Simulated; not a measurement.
## Geometry relaxation, with input and output: Ga$_{15}$HgAs$_{16}$ (charge −1) (part 2 of 2)

Continued. System: Ga$_{15}$HgAs$_{16}$ (defect cell, 32 atoms in the cell, total charge −1). Method: DFT PBEsol, scalar-relativistic, plane waves, PAW, no spin polarisation; cutoff 420 eV, 2×2×2 k-mesh, Gaussian smearing of 0.02 eV. The structure derives from a Materials Project entry. It belongs to a series of runs on one base structure; here: Hg_Ga, charge -1, atoms relaxed at the host's cell.

**Output, continued**
```
  k-point 0: bands = ["-106.4386", "-54.8324", "-54.8324", "-54.8324", "-26.9258", "-26.9258", "-26.9258", "-26.9255", "-26.9255", "-26.9255", ... 64 levels left out ..., "-26.6861", "-26.6861", "-26.6844", "-26.6844", "-26.6843", "-26.6843", "-26.6843", "-26.6840", "-26.6840", "-26.6840", "-6.6316", "-6.6315", "-6.6315", "-6.6311", "-6.6311", "-6.6311", "-6.6303", "-6.6303", "-6.6303", "-6.6067", "-6.6067", "-6.6067", "-6.5831", "-6.5701", "-6.5701", "-6.5701", "-6.5258", "-6.5258", "-6.5258",
      "-6.5254", "-6.5254", "-6.5181", "-6.5181", "-6.5181", "-6.5099", "-6.5057", "-6.5057", "-6.5057", "-6.5056", "-6.5056", "-6.5053", "-6.5053", "-6.5053", "-6.5016", "-6.5016", "-6.5016", "-6.5001", "-6.5001", "-6.5001", "-6.4991", "-6.4991", "-6.4969", "-6.4963", "-6.4963", "-6.4963", "-6.4735", "-6.4735", "-6.4735", "-6.4686", "-6.4686", "-6.4686", "-6.4625", "-6.4625", "-6.4625", "-6.4613", "-6.4613", "-6.4613", "-6.4588", "-6.4588",
      "-6.4588", "-6.4563", "-6.4563", "-6.4563", "-6.4497", "-6.4489", "-6.4489", "-6.4489", "-6.4462", "-6.4462", "-6.4459", "-6.4459", "-6.4459", "-6.4458", "-6.4458", "-6.4458", "-3.8406", "-3.8406", "-3.8406", "-3.6673", "-2.5056", "-2.5056", "-2.5056", "-2.4699", "-2.4699", "-2.4588", "-2.4588", "-2.4588", "-2.4508", "-2.4508", "-2.4508", "-2.2030", "1.2789", "1.2789", "1.2789", "1.4749", "1.4749", "1.9124", "1.9124", "1.9124",
      "1.9368", "1.9368", "1.9368", "2.0516", "2.0516", "2.2409", "2.2409", "2.2409", "2.7211", "4.1796", "4.1796", "4.1796", "4.2424", "4.9248", "4.9248", "4.9248", "5.0216", "5.0216", "5.0216", "5.1020", "5.1057", "5.1057", "5.1841", "5.1841", "5.1841", "6.1516", "6.1544", "6.1544", "6.1544", "6.1960", "6.1960", "6.2229", "6.2229", "6.2229", "6.6074", "6.6074", "6.6074", "7.5430", "7.5430", "7.5430",
      "7.5579", "7.5579", "8.0328", "8.0328", "8.0328", "9.6456", "9.6456", "9.6456", "9.8144", "10.2887", "10.2887", "10.2887", "10.3479", "10.3479", "10.3479", "10.6186", "10.6186", "10.6497", "10.6497", "10.6497", "10.6804", "12.7649", "12.7649", "12.7649", "12.8039", "12.8039", "12.8411", "12.8411", "12.8411", "12.9123", "12.9123", "12.9123", "12.9244", "12.9244", "13.0113", "13.0113", "13.0113", "13.0556", "13.2700", "13.2700",
      "13.2700", "14.1255", "14.1255", "14.1255", "14.1978", "14.3393", "14.3393", "14.3393", "14.4579", "14.4764", "14.4764"]
  k-point 1: bands = ["-106.4386", "-54.8324", "-54.8324", "-54.8324", "-26.9260", "-26.9258", "-26.9257", "-26.9254", "-26.9254", "-26.9254", ... 64 levels left out ..., "-26.6861", "-26.6861", "-26.6844", "-26.6844", "-26.6843", "-26.6843", "-26.6843", "-26.6840", "-26.6840", "-26.6840", "-6.6417", "-6.6417", "-6.6367", "-6.6309", "-6.6281", "-6.6281", "-6.6248", "-6.6146", "-6.6146", "-6.6136", "-6.6063", "-6.5996", "-6.5931", "-6.5845", "-6.5845", "-6.5532", "-6.5278", "-6.5278", "-6.5187",
      "-6.5185", "-6.5185", "-6.5175", "-6.5132", "-6.5131", "-6.5130", "-6.5130", "-6.5113", "-6.5112", "-6.5110", "-6.5110", "-6.5102", "-6.5069", "-6.5069", "-6.5066", "-6.5058", "-6.5032", "-6.5032", "-6.4986", "-6.4986", "-6.4961", "-6.4944", "-6.4940", "-6.4906", "-6.4906", "-6.4875", "-6.4787", "-6.4760", "-6.4709", "-6.4709", "-6.4672", "-6.4653", "-6.4644", "-6.4644", "-6.4625", "-6.4609", "-6.4593", "-6.4593", "-6.4569", "-6.4557",
      "-6.4546", "-6.4546", "-6.4544", "-6.4537", "-6.4525", "-6.4525", "-6.4512", "-6.4509", "-6.4495", "-6.4495", "-6.4492", "-6.4466", "-6.4452", "-6.4452", "-6.4447", "-6.4423", "-4.2493", "-3.4204", "-3.3997", "-3.3997", "-3.2784", "-2.8343", "-2.8121", "-2.8121", "-2.7415", "-2.5813", "-2.2680", "-2.2680", "-2.2642", "-2.1797", "-1.9884", "-1.9884", "1.2751", "1.3305", "1.3465", "1.3465", "1.4069", "1.6769", "1.7110", "1.8524",
      "1.8524", "1.8874", "1.9323", "2.0256", "2.1309", "2.1309", "2.4660", "2.6591", "3.5195", "3.6860", "3.6860", "3.8788", "4.4080", "4.4621", "4.4621", "4.5426", "5.1401", "5.1441", "5.2130", "5.2130", "5.7860", "5.7860", "5.8130", "5.8407", "5.8407", "5.8472", "5.8637", "5.8734", "5.9465", "5.9465", "6.0663", "6.1996", "6.1996", "6.2419", "6.4580", "6.9263", "6.9578", "6.9578", "7.0334", "7.1461",
      "7.3070", "7.3070", "7.3693", "7.8794", "7.8794", "9.6847", "10.2947", "10.2947", "10.3371", "10.4876", "10.5034", "10.7590", "10.7590", "10.7665", "10.9867", "11.0032", "11.2852", "11.2869", "11.3033", "11.3033", "11.4709", "11.5925", "11.5925", "11.6509", "11.6646", "11.7452", "11.8750", "11.9040", "11.9040", "12.7588", "12.7588", "12.8147", "12.9306", "12.9867", "12.9867", "13.2167", "13.3013", "13.3269", "13.3269", "13.3725",
      "13.5046", "13.5046", "13.5934", "13.6005", "13.6005", "13.6306", "13.7078", "13.7950", "13.8803", "13.8890", "13.8890"]
--- Relaxed structure (3 steps of the walk, 3 accepted, 0 SCFs on fresh bases) ---
  F+E_penalty+E_count = -146824.79640361 eV   max|allowed force component| = 2.881e-2 eV/Å
  atoms:
    - { symbol: Hg, position: [0.25000000000000006, 0.5, 0.25] }
    - { symbol: Ga, position: [0.4992556330290912, 0.2466234467213228, 0.25] }
    - { symbol: Ga, position: [0.75, 0.0, 0.24999999999999994] }
    - { symbol: Ga, position: [0.7500000000000002, 0.5, 0.7500000000000001] }
    - { symbol: Ga, position: [-0.003376553278677196, 0.5000000000000001, 0.49925563302909126] }
    - { symbol: Ga, position: [0.25, 0.2466234467213228, 0.4992556330290912] }
    - { symbol: Ga, position: [0.503376553278677, 0.002632186307768381, 0.503376553278677] }
    - { symbol: Ga, position: [0.7526321863077683, 0.7533765532786769, 0.5033765532786771] }
    - { symbol: Ga, position: [0.9966234467213229, 0.7492556330290912, 0.24999999999999997] }
    - { symbol: Ga, position: [0.49925563302909126, 0.5000000000000001, -0.0033765532786771803] }
    - { symbol: Ga, position: [0.7473678136922315, 0.2507443669709088, 0.0007443669709088219] }
    - { symbol: Ga, position: [0.0007443669709087941, 0.25074436697090874, 0.7473678136922315] }
    - { symbol: Ga, position: [0.24999999999999994, 1.0, 0.75] }
    - { symbol: Ga, position: [0.5033765532786771, 0.753376553278677, 0.7526321863077683] }
    - { symbol: Ga, position: [0.0007443669709088167, -0.0026321863077683636, 0.0007443669709088169] }
    - { symbol: Ga, position: [0.24999999999999994, 0.7492556330290912, -0.003376553278677197] }
    - { symbol: As, position: [0.25, 0.5, -0.011379602474571038] }
    - { symbol: As, position: [0.497138210832987, 0.24933547675356338, -0.0006645232464366629] }
    - { symbol: As, position: [0.7521972659205765, 0.002197265920576341, 0.002861789167013018] }
    - { symbol: As, position: [0.7478027340794233, 0.49999999999999994, 0.5006645232464366] }
    - { symbol: As, position: [-0.011379602474570982, 0.5, 0.25] }
    - { symbol: As, position: [0.25, 0.23862039752542902, 0.25] }
    - { symbol: As, position: [0.5006645232464366, -0.0021972659205764106, 0.25] }
    - { symbol: As, position: [0.7478027340794234, 0.7506645232464366, 0.24999999999999997] }
    - { symbol: As, position: [-0.0006645232464366213, 0.747138210832987, -0.0006645232464366213] }
    - { symbol: As, position: [0.5006645232464366, 0.5, 0.7478027340794234] }
    - { symbol: As, position: [0.7521972659205763, 0.2528617891670131, 0.7521972659205763] }
    - { symbol: As, position: [-0.0006645232464366629, 0.24933547675356338, 0.497138210832987] }
    - { symbol: As, position: [0.25, -0.0021972659205764106, 0.5006645232464366] }
    - { symbol: As, position: [0.511379602474571, 0.761379602474571, 0.511379602474571] }
    - { symbol: As, position: [0.002861789167013018, 0.002197265920576341, 0.7521972659205765] }
    - { symbol: As, position: [0.24999999999999994, 0.7506645232464366, 0.7478027340794234] }
```

**Trajectory as extended XYZ (Å, eV, eV/Å), 3 frames, from step=1 to step=3**
```
32
Lattice="5.6579 5.6579 -5.6579 -5.6579 -5.6579 -5.6579 -5.6579 5.6579 5.6579" Properties=species:S:1:pos:R:3:forces:R:3 step=1 energy=-146824.77939
Hg   -2.8289    0.0000   -2.8289    0.0000   0.0000   0.0000
Ga    0.0206    2.8496   -2.8189   -0.0493  -0.0493   0.1497
Ga    2.8289    5.6579   -2.8289    0.0000   0.0000   0.0000
Ga   -2.8289    5.6579   -2.8289    0.0000   0.0000   0.0000
Ga   -5.6785   -0.0100    0.0206    0.0493  -0.1497  -0.0493
Ga   -2.8189    2.8496    0.0206    0.1497  -0.0493  -0.0493
Ga   -0.0206    5.6679   -0.0206    0.0493   0.1497   0.0493
Ga   -2.8390    2.8496   -5.6785   -0.1497  -0.0493   0.0493
Ga   -0.0206    2.8083   -8.4768    0.0493   0.0493   0.1497
Ga    0.0206   -0.0100   -5.6785   -0.0493  -0.1497   0.0493
Ga    2.8189    2.8083   -5.6372   -0.1497   0.0493  -0.0493
Ga   -5.6372    2.8083    2.8189   -0.0493   0.0493  -0.1497
Ga   -8.4868    0.0000   -2.8289    0.0000   0.0000   0.0000
Ga   -5.6785    2.8496   -2.8390    0.0493  -0.0493  -0.1497
Ga    0.0206    0.0100    0.0206   -0.0493   0.1497  -0.0493
Ga   -2.8189   -2.8496   -5.6785    0.1497   0.0493   0.0493
As   -1.3418   -1.4872   -4.3161   -0.0169   0.0169   0.0169
As    1.4059    1.3986   -4.2276    0.0764   0.0080  -0.0080
As    4.2276    4.2592   -4.2519    0.0080  -0.0080   0.0764
As   -1.4303    4.2349   -4.2276    0.0080   0.0764  -0.0080
As   -4.3161   -1.4872   -1.3418    0.0169   0.0169  -0.0169
As   -1.3418    1.4872   -1.3418   -0.0169  -0.0169  -0.0169
As    1.4303    4.2592   -1.4059   -0.0080  -0.0080  -0.0764
As   -1.4303    1.3986   -7.0638    0.0080   0.0080  -0.0764
As   -4.2276   -4.2349   -4.2276   -0.0080  -0.0764  -0.0080
As   -4.2276    4.2349   -1.4303   -0.0080   0.0764   0.0080
As   -1.4303    7.0809   -1.4303    0.0080  -0.0764   0.0080
As   -4.2276    1.3986    1.4059   -0.0080   0.0080   0.0764
As   -1.4059    4.2592    1.4303   -0.0764  -0.0080  -0.0080
As   -4.3161    1.4872   -4.3161    0.0169  -0.0169   0.0169
As   -4.2519    4.2592    4.2276    0.0764  -0.0080   0.0080
As   -7.0638    1.3986   -1.4303   -0.0764   0.0080   0.0080
32
Lattice="5.6579 5.6579 -5.6579 -5.6579 -5.6579 -5.6579 -5.6579 5.6579 5.6579" Properties=species:S:1:pos:R:3:forces:R:3 step=2 energy=-146824.79640
Hg   -2.8289    0.0000   -2.8289    0.0000   0.0000   0.0000
Ga    0.0149    2.8438   -2.8056    0.0004   0.0004   0.0288
Ga    2.8289    5.6579   -2.8289    0.0000   0.0000   0.0000
Ga   -2.8289    5.6579   -2.8289    0.0000   0.0000   0.0000
Ga   -5.6728   -0.0233    0.0149   -0.0004  -0.0288   0.0004
Ga   -2.8056    2.8438    0.0149    0.0288   0.0004   0.0004
Ga   -0.0149    5.6812   -0.0149   -0.0004   0.0288  -0.0004
Ga   -2.8522    2.8438   -5.6728   -0.0288   0.0004  -0.0004
Ga   -0.0149    2.8140   -8.4635   -0.0004  -0.0004   0.0288
Ga    0.0149   -0.0233   -5.6728    0.0004  -0.0288  -0.0004
Ga    2.8056    2.8140   -5.6430   -0.0288  -0.0004   0.0004
Ga   -5.6430    2.8140    2.8056    0.0004  -0.0004  -0.0288
Ga   -8.4868    0.0000   -2.8289    0.0000   0.0000   0.0000
Ga   -5.6728    2.8438   -2.8522   -0.0004   0.0004  -0.0288
Ga    0.0149    0.0233    0.0149    0.0004   0.0288   0.0004
Ga   -2.8056   -2.8438   -5.6728    0.0288  -0.0004  -0.0004
As   -1.3501   -1.4788   -4.3078    0.0270  -0.0270  -0.0270
As    1.4058    1.3983   -4.2272    0.0069   0.0050  -0.0050
As    4.2272    4.2596   -4.2521    0.0050  -0.0050   0.0069
As   -1.4307    4.2347   -4.2272    0.0050   0.0069  -0.0050
As   -4.3078   -1.4788   -1.3501   -0.0270  -0.0270   0.0270
As   -1.3501    1.4788   -1.3501    0.0270   0.0270   0.0270
As    1.4307    4.2596   -1.4058   -0.0050  -0.0050  -0.0069
As   -1.4307    1.3983   -7.0637    0.0050   0.0050  -0.0069
As   -4.2272   -4.2347   -4.2272   -0.0050  -0.0069  -0.0050
As   -4.2272    4.2347   -1.4307   -0.0050   0.0069   0.0050
As   -1.4307    7.0810   -1.4307    0.0050  -0.0069   0.0050
As   -4.2272    1.3983    1.4058   -0.0050   0.0050   0.0069
As   -1.4058    4.2596    1.4307   -0.0069  -0.0050  -0.0050
As   -4.3078    1.4788   -4.3078   -0.0270   0.0270  -0.0270
As   -4.2521    4.2596    4.2272    0.0069  -0.0050   0.0050
As   -7.0637    1.3983   -1.4307   -0.0069   0.0050   0.0050
32
Lattice="5.6579 5.6579 -5.6579 -5.6579 -5.6579 -5.6579 -5.6579 5.6579 5.6579" Properties=species:S:1:pos:R:3:forces:R:3 step=3 energy=-146824.79640
Hg   -2.8289    0.0000   -2.8289    0.0000   0.0000   0.0000
Ga    0.0149    2.8438   -2.8056    0.0004   0.0004   0.0288
Ga    2.8289    5.6579   -2.8289    0.0000   0.0000   0.0000
Ga   -2.8289    5.6579   -2.8289    0.0000   0.0000   0.0000
Ga   -5.6728   -0.0233    0.0149   -0.0004  -0.0288   0.0004
Ga   -2.8056    2.8438    0.0149    0.0288   0.0004   0.0004
Ga   -0.0149    5.6812   -0.0149   -0.0004   0.0288  -0.0004
Ga   -2.8522    2.8438   -5.6728   -0.0288   0.0004  -0.0004
Ga   -0.0149    2.8140   -8.4635   -0.0004  -0.0004   0.0288
Ga    0.0149   -0.0233   -5.6728    0.0004  -0.0288  -0.0004
Ga    2.8056    2.8140   -5.6430   -0.0288  -0.0004   0.0004
Ga   -5.6430    2.8140    2.8056    0.0004  -0.0004  -0.0288
Ga   -8.4868    0.0000   -2.8289    0.0000   0.0000   0.0000
Ga   -5.6728    2.8438   -2.8522   -0.0004   0.0004  -0.0288
Ga    0.0149    0.0233    0.0149    0.0004   0.0288   0.0004
Ga   -2.8056   -2.8438   -5.6728    0.0288  -0.0004  -0.0004
As   -1.3501   -1.4788   -4.3078    0.0270  -0.0270  -0.0270
As    1.4058    1.3983   -4.2272    0.0069   0.0050  -0.0050
As    4.2272    4.2596   -4.2521    0.0050  -0.0050   0.0069
As   -1.4307    4.2347   -4.2272    0.0050   0.0069  -0.0050
As   -4.3078   -1.4788   -1.3501   -0.0270  -0.0270   0.0270
As   -1.3501    1.4788   -1.3501    0.0270   0.0270   0.0270
As    1.4307    4.2596   -1.4058   -0.0050  -0.0050  -0.0069
As   -1.4307    1.3983   -7.0637    0.0050   0.0050  -0.0069
As   -4.2272   -4.2347   -4.2272   -0.0050  -0.0069  -0.0050
As   -4.2272    4.2347   -1.4307   -0.0050   0.0069   0.0050
As   -1.4307    7.0810   -1.4307    0.0050  -0.0069   0.0050
As   -4.2272    1.3983    1.4058   -0.0050   0.0050   0.0069
As   -1.4058    4.2596    1.4307   -0.0069  -0.0050  -0.0050
As   -4.3078    1.4788   -4.3078   -0.0270   0.0270  -0.0270
As   -4.2521    4.2596    4.2272    0.0069  -0.0050   0.0050
As   -7.0637    1.3983   -1.4307   -0.0069   0.0050   0.0050
```

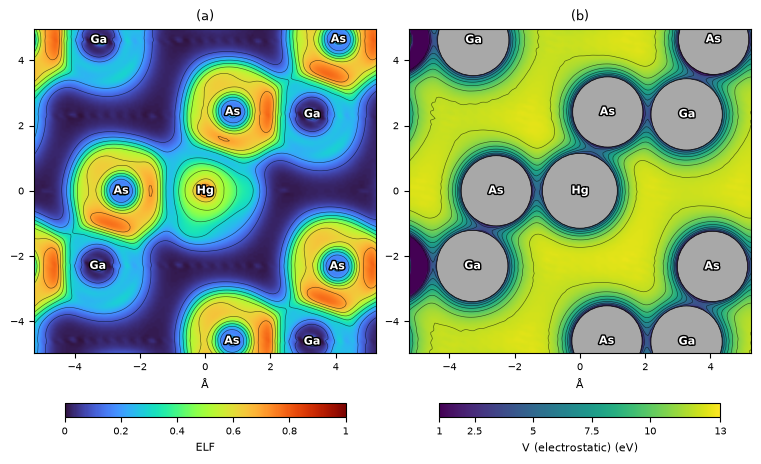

*(a) electron localisation function; (b) electrostatic potential energy of an electron on the (101̄) plane of the calculation cell. Grey discs, where drawn, cover atomic cores.*

Hg–As (2.56 Å): the ELF peaks at about 0.70 in the valence shell of As, 0.9 Å from its nucleus, and drops to about 0.25 between the two atoms. Ga–As (2.44 Å): the ELF peaks at about 0.80 between the atoms, which marks a covalent bond. The strong features right at Hg lie inside the PAW spheres (semicore, d or f shells) and say nothing about bonding. Outside the cores the potential energy rises away from the atoms and is highest about 2.3 Å from the nearest atoms; outside the discs it spans about 11 eV, and its zero is arbitrary. The plotted fields are those of the smooth pseudo-waves, so they aren't physical inside the PAW spheres.

Timing: the PBEsol relaxation behind this (32 atoms in its input) took 63 s of wall time on 8 threads of Arm Neoverse N1, with a peak memory of 2.4 GiB. Launch command: `dft run input.yaml --threads 8 --pin off --max-ram 16384MiB --backend cpu --events-out ev --progress --plain --runs-dir out`. The machine was shared, and the program was a development build.
